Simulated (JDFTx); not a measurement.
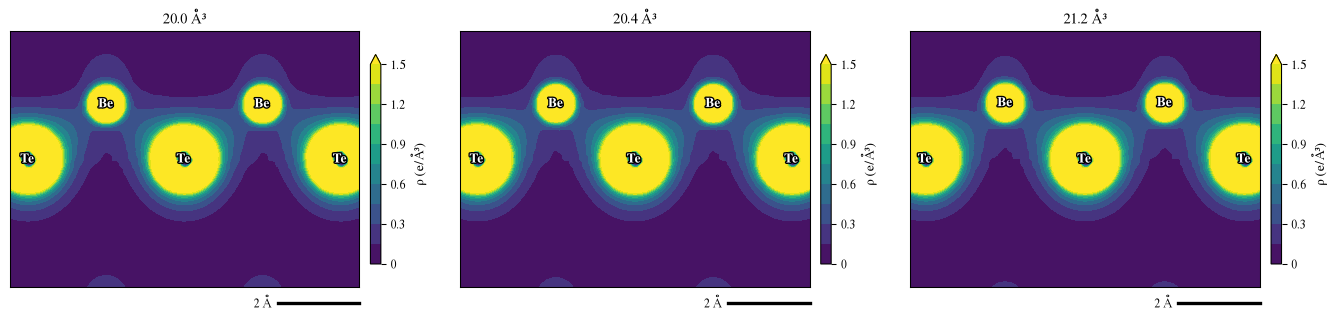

BeTe. The valence charge density (pseudo) of cells scaled evenly to different volumes (given per atom above each panel), on the (011̄) plane of each (indices in the axes of the cell below), at one length scale and on one colour scale.

The calculation used Kohn-Sham DFT of a periodic cell, r2SCAN, SG15-PBE-1.2 in JDFTx.

The largest cell:

```
Te Be
1.0
     0.00000    2.78834    2.78834
     2.78834    0.00000    2.78834
     2.78834    2.78834    0.00000
Te Be
1 1
Cartesian
  4.1825 4.1825 4.1825
  0.0000 0.0000 0.0000
```

| volume (Å³/atom) | Be–Te contact in the plane (Å) | ρ at its midpoint (e/Å³) | pressure (GPa) | gap on the mesh (eV) | 
| --- | --- | --- | --- | --- |
| 19.98 | 2.350 | 0.580 | 8.4 | 2.21 | 
| 20.40 | 2.366 | 0.567 | 6.5 | 2.27 | 
| 20.83 | 2.383 | ? | ? | ? | 
| 21.25 | 2.399 | 0.542 | 3.3 | 2.37 | 
| 21.68 | 2.415 | 0.530 | 1.8 | 2.42 | 

**What values belong in the row with question marks?**

Over the known rows ln ρ falls by 1.38 per Å of Be–Te distance (a least-squares line), which gives 0.554 e/Å³ at 2.383 Å; the calculation gives 0.554 e/Å³. For the pressure, a straight line in volume between the neighbouring rows gives 4.9 GPa; the calculation gives 4.8. For the gap on the mesh, a straight line in volume between the neighbouring rows gives 2.32 eV; the calculation gives 2.32.

Time and hardware: 5 timed runs behind this (r2SCAN equation of state; inputs of 2 atoms) needed 6.1 to 9.9 min of wall time each (median 9.4 min), on one thread of Arm Neoverse V1. Launch command: `jdftx -c 1 -i BeTe.in -o BeTe.out`. The hosts were shared with other jobs, which can slow a run.
